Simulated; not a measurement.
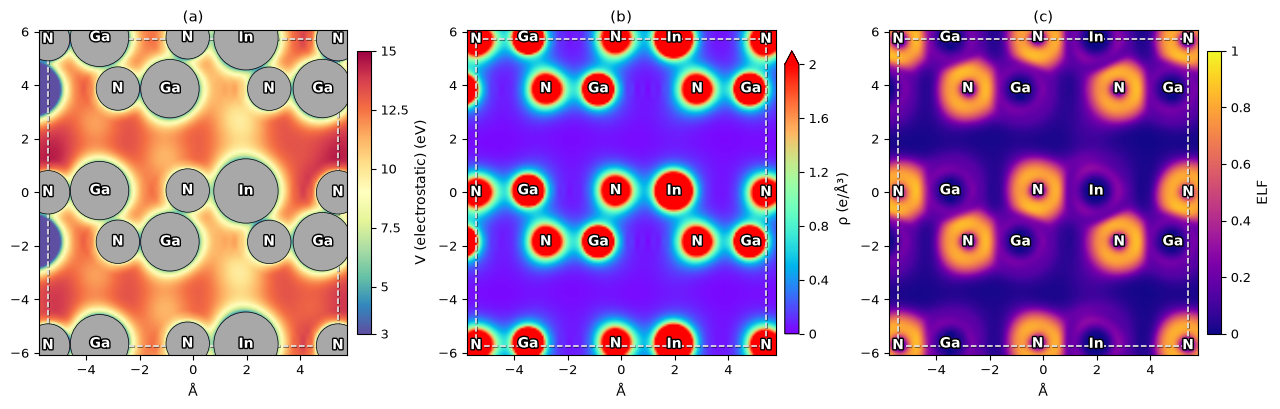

The picture shows: In₄Ga₁₁N₁₇ (cell with a defect). (a) electrostatic potential (local pseudopotential plus Hartree) felt by an electron; (b) valence electron density; (c) ELF on the (110) plane of the calculation cell. Grey discs cover the atomic cores in the potential map.

The calculation used DFT PBE, scalar-relativistic, plane waves, PAW.

```cif
data_structure
_symmetry_space_group_name_H-M 'P 1'
_symmetry_Int_Tables_number 1
_cell_length_a 6.6071
_cell_length_b 6.6071
_cell_length_c 10.8308
_cell_angle_alpha 90.000
_cell_angle_beta 90.000
_cell_angle_gamma 120.000
_cell_volume 409.46
loop_
_atom_site_label
_atom_site_type_symbol
_atom_site_fract_x
_atom_site_fract_y
_atom_site_fract_z
_atom_site_occupancy
In1 In 0.00209 0.99791 0.99876 1
In2 In 0.49582 0.99791 0.99876 1
In3 In 0.00209 0.50418 0.99876 1
In4 In 0.50000 0.50000 0.99498 1
N1 N 0.83333 0.16667 0.23050 1
Ga1 Ga 0.33322 0.16644 0.26216 1
Ga2 Ga 0.83356 0.66678 0.26216 1
Ga3 Ga 0.33322 0.66678 0.26216 1
Ga4 Ga 0.83333 0.16667 0.73509 1
Ga5 Ga 0.33401 0.16802 0.73655 1
Ga6 Ga 0.83198 0.66599 0.73655 1
Ga7 Ga 0.33401 0.66599 0.73655 1
Ga8 Ga 0.99933 0.00067 0.49384 1
Ga9 Ga 0.50133 0.00067 0.49384 1
Ga10 Ga 0.99933 0.49867 0.49384 1
Ga11 Ga 0.50000 0.50000 0.49884 1
N2 N 0.83333 0.16667 0.11632 1
N3 N 0.33442 0.16884 0.07914 1
N4 N 0.83116 0.66558 0.07914 1
N5 N 0.33442 0.66558 0.07914 1
N6 N 0.83333 0.16667 0.55499 1
N7 N 0.33338 0.16676 0.55700 1
N8 N 0.83324 0.66662 0.55700 1
N9 N 0.33338 0.66662 0.55700 1
N10 N 0.01082 0.98918 0.31638 1
N11 N 0.47837 0.98918 0.31638 1
N12 N 0.01082 0.52163 0.31638 1
N13 N 0.50000 0.50000 0.31640 1
N14 N 0.99884 0.00116 0.79786 1
N15 N 0.50231 0.00116 0.79786 1
N16 N 0.99884 0.49769 0.79786 1
N17 N 0.50000 0.50000 0.79501 1
```

> Interpret the plot.

The plane passes through In, Ga and N nuclei.
Ga–N (1.93 Å): ρ at the midpoint is about 0.78 e/Å³; the ELF peaks at about 0.85 in the valence shell of N, 0.7 Å from its nucleus, and is about 0.50 at the midpoint.
In–N (2.09 Å): ρ at the midpoint is about 0.67 e/Å³; the ELF peaks at about 0.85 in the valence shell of N, 0.7 Å from its nucleus, and is about 0.25 at the midpoint: no localised pair shows between them.
Ga–N (1.98 Å): the density is about 0.66 e/Å³ at the midpoint; the ELF peaks at about 0.85 in the valence shell of N, 0.7 Å from its nucleus, and is about 0.45 at the midpoint.
Ga–N (2.03 Å): the density is about 0.63 e/Å³ at the midpoint; the ELF peaks at about 0.85 in the valence shell of N, 0.7 Å from its nucleus, and is about 0.45 at the midpoint.
In–N (2.18 Å): the density is about 0.56 e/Å³ at the midpoint; the ELF peaks at about 0.85 in the valence shell of N, 0.7 Å from its nucleus, and is about 0.25 at the midpoint (no shared electron pair shows on this line).
Between the atoms the lowest density in this plane is 0.02 e/Å³.
Outside the cores the potential energy rises away from the atoms and is highest about 1.3 Å from the nearest atoms; its zero is arbitrary.

> Does the calculation make it a metal, or give it a gap?

It has no gap at the Fermi level in this calculation.

The PBE relaxation behind this (32 atoms in its input) took 86 s of wall time on 4 threads of Intel Xeon 6975P-C (Granite Rapids), with a peak memory of 1.7 GiB. Launch command: `dft run input.yaml --threads 4 --pin off --max-ram 10240MiB --backend cpu --events-out ev --progress --plain --runs-dir out`. The host was shared with other jobs. The program was a development build.
